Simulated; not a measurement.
Zr7O16 (cell with a defect)

Input

```
crystal:
  lattice:
    - [-4.2974407752, 0.0, -5.2917550981]
    - [5.189566491, 5.2420801573, -0.0119863926]
    - [5.189566491, -5.2420801573, -0.0119863926]
  atoms:
    - { symbol: Zr, position: [0.2100338411, 0.9452362342, 0.9890297921] }
    - { symbol: Zr, position: [0.7100338411, 0.4890297921, 0.9452362342] }
    - { symbol: Zr, position: [0.7100338411, 0.9890297921, 0.4452362342] }
    - { symbol: Zr, position: [0.2899661589, 0.0109702079, 0.5547637658] }
    - { symbol: Zr, position: [0.2899661589, 0.5109702079, 0.0547637658] }
    - { symbol: Zr, position: [0.7899661589, 0.0547637658, 0.0109702079] }
    - { symbol: Zr, position: [0.7899661589, 0.5547637658, 0.5109702079] }
    - { symbol: O, position: [0.1539952312, 0.6921968755, 0.5234118576], spin: 0.286 }
    - { symbol: O, position: [0.1499981709, 0.1943158901, 0.0206663143] }
    - { symbol: O, position: [0.6499981709, 0.0206663143, 0.6943158901] }
    - { symbol: O, position: [0.6499981709, 0.5206663143, 0.1943158901] }
    - { symbol: O, position: [0.9683802468, 0.3825430074, 0.1286042491], spin: 0.286 }
    - { symbol: O, position: [0.9755306549, 0.8906502651, 0.6338962517] }
    - { symbol: O, position: [0.5188161423, 0.3675338154, 0.6011671006], spin: 0.286 }
    - { symbol: O, position: [0.5244693451, 0.8661037483, 0.1093497349] }
    - { symbol: O, position: [0.4755306549, 0.1338962517, 0.8906502651] }
    - { symbol: O, position: [0.4801598332, 0.6302078501, 0.391006053], spin: 0.286 }
    - { symbol: O, position: [0.0282086108, 0.1056814875, 0.3651952011], spin: 0.286 }
    - { symbol: O, position: [0.0244693451, 0.6093497349, 0.8661037483] }
    - { symbol: O, position: [0.3455908404, 0.479676152, 0.806026629], spin: 0.286 }
    - { symbol: O, position: [0.3500018291, 0.9793336857, 0.3056841099] }
    - { symbol: O, position: [0.8500018291, 0.8056841099, 0.9793336857] }
    - { symbol: O, position: [0.8518102298, 0.3051886747, 0.4829483054], spin: 0.286 }
  host:
    lattice:
      - [5.189566491, 0.0, -0.0119863926]
      - [0.0, 5.2420801573, 0.0]
      - [-0.8921257158, 0.0, 5.3037414908]
    atoms:
      - { symbol: Zr, position: [0.7242321852, 0.9562064421, 0.7899661589] }
      - { symbol: Zr, position: [0.7242321852, 0.5437935579, 0.2899661589] }
      - { symbol: Zr, position: [0.2757678148, 0.4562064421, 0.7100338411] }
      - { symbol: Zr, position: [0.2757678148, 0.0437935579, 0.2100338411] }
      - { symbol: O, position: [0.0649840334, 0.1736495758, 0.8500018291] }
      - { symbol: O, position: [0.0649840334, 0.3263504242, 0.3500018291] }
      - { symbol: O, position: [0.5490158619, 0.2567540134, 0.0244693451] }
      - { symbol: O, position: [0.4509841381, 0.7567540134, 0.4755306549] }
      - { symbol: O, position: [0.5490158619, 0.2432459866, 0.5244693451] }
      - { symbol: O, position: [0.4509841381, 0.7432459866, 0.9755306549] }
      - { symbol: O, position: [0.9350159666, 0.6736495758, 0.6499981709] }
      - { symbol: O, position: [0.9350159666, 0.8263504242, 0.1499981709] }
basis:
  ecutwfc: 420
  xc_grid: 2
kpoints:
  mp_grid: { grid: [2, 2, 2], shift: [0.5, 0.5, 0.5] }
hamiltonian:
  xc: pbe
scf:
  occupations: { method: gaussian, width: 0.02 }
  lower_state_search: "off"
output:
  forces: true
  stress: false
  eigenvalues: true
  populations: true
  charged_corrections:
    defect_position: [0.21003384, 0.44523623, 0.48902979]
    epsilon: [[24.6542, 0.0, 1.482], [0.0, 22.8671, 0.0], [1.482, 0.0, 18.4936]]
  write_density: true
  write_potential: true
  elf: true
  volumetric_format: npy
magnetization:
  spin_polarized: true
relax:
  adjacent_minimum: "off"
  f_tol: 0.03
  max_steps: 40
```

Run with:

```sh
dft run input.yaml --threads 8 --pin off --max-ram 16384MiB --backend cpu --events-out ev --progress --plain --runs-dir out
```

The fields are those of the run's last geometry, not of the input's.

Spin-polarised.

The calculation used an electronic-structure code, DFT PBE, scalar-relativistic, plane waves, PAW.

Core electrons are frozen (PAW), and the valence fields are smoothed inside the atomic spheres.

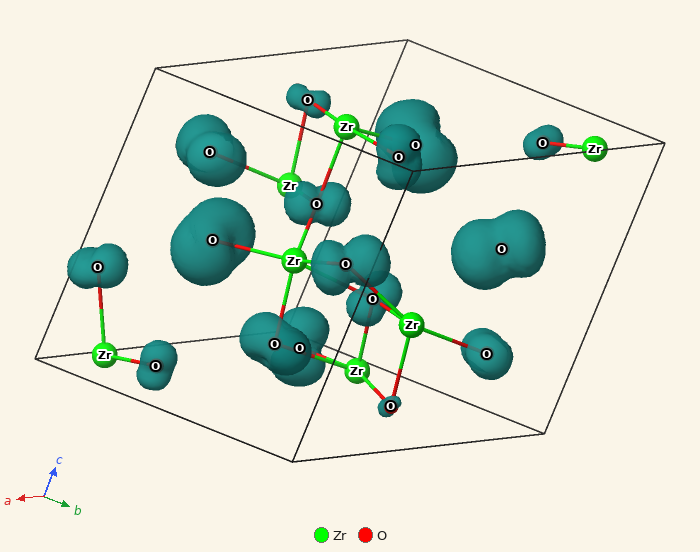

Figure 1. Isosurfaces of the magnetisation density (up minus down) at +0.03 (teal) and −0.03 e/Å³ (pink), seen at an oblique angle. Sticks mark near contacts.

### Which atoms carry the moments, and with what signs?

The largest spin moments sit on O: +0.7 μB (×3) and +0.3 μB in one cell of 23 atoms: parallel moments (a ferromagnetic arrangement) in this solution. The cell of the calculation (23 atoms) carries 4.0 μB of net spin moment. Only one sign reaches the isovalue.

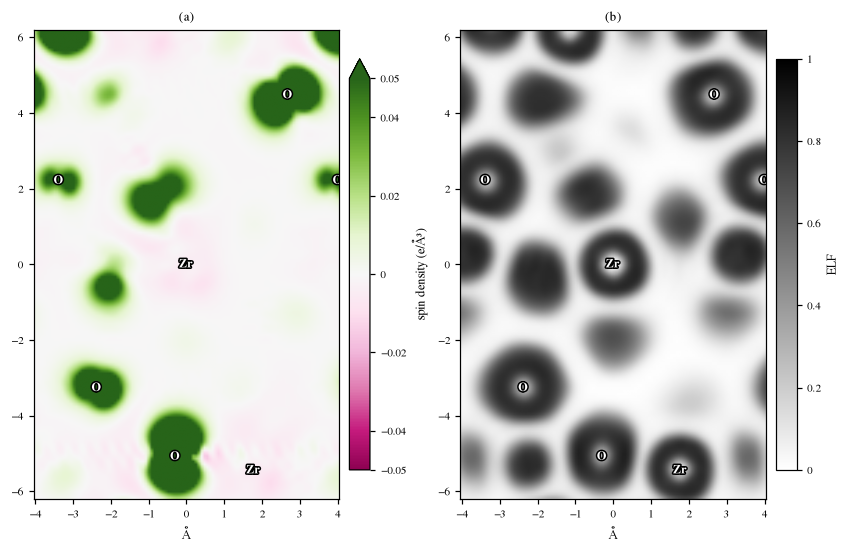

Figure 2. (a) spin density; (b) ELF on the (101) plane of the calculation cell.

### Read the bonding off the picture.

The plane passes through Zr and O nuclei. Atoms just off the plane (Zr, 0.5 Å away and O, 0.6 Å away) can leave unmarked features too. Zr–O (2.11 Å): the ELF peaks at about 0.85 in the valence shell of O, 0.6 Å from its nucleus, and drops to about 0.20 between the two atoms (no localised pair shows between them). The features right at Zr lie inside the PAW spheres, where the map follows smoothed inner orbitals and isn't to be read closely.

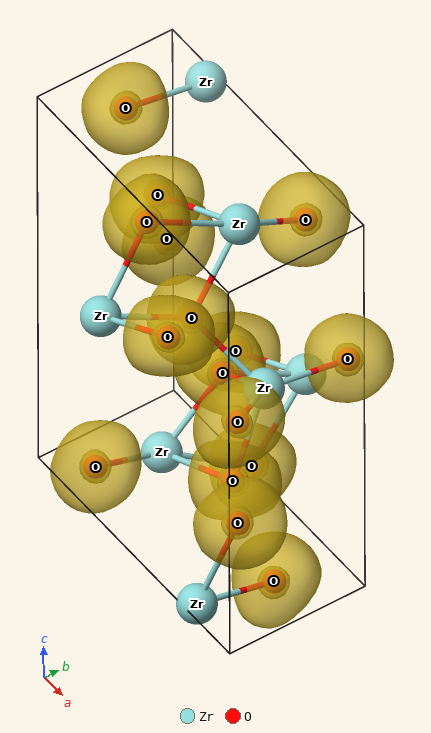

Figure 3. Isosurface of the electron localisation function at 0.65 (yellow), seen slightly off an axis. Only the valence region is drawn (cores and ρ < 0.01 e/Å³ removed). Sticks mark near contacts.

### Where are the electrons localised?

The ELF exceeds this value in 16 regions wrapped around O (the valence shell of each), counted in one cell of 23 atoms. Regions shared between cells count once.


Zr–O (2.06 Å): the ELF peaks at about 0.80 in the valence shell of O, 0.6 Å from its nucleus, and drops to about 0.25 between the two atoms (no localised pair shows between them). Zr–O (2.10 Å): the ELF peaks at about 0.85 in the valence shell of O, 0.6 Å from its nucleus, and drops to about 0.25 between the two atoms (no shared electron pair shows on this line).

### Does the calculation make it a metal, or give it a gap?

It is gapless in this calculation (a metal or semimetal).

The PBE relaxation behind this (23 atoms in its input) took 2.2 min on 8 threads of Arm Neoverse V1, with a peak memory of 1.4 GiB. The machine was shared with other jobs. The program was a development build.
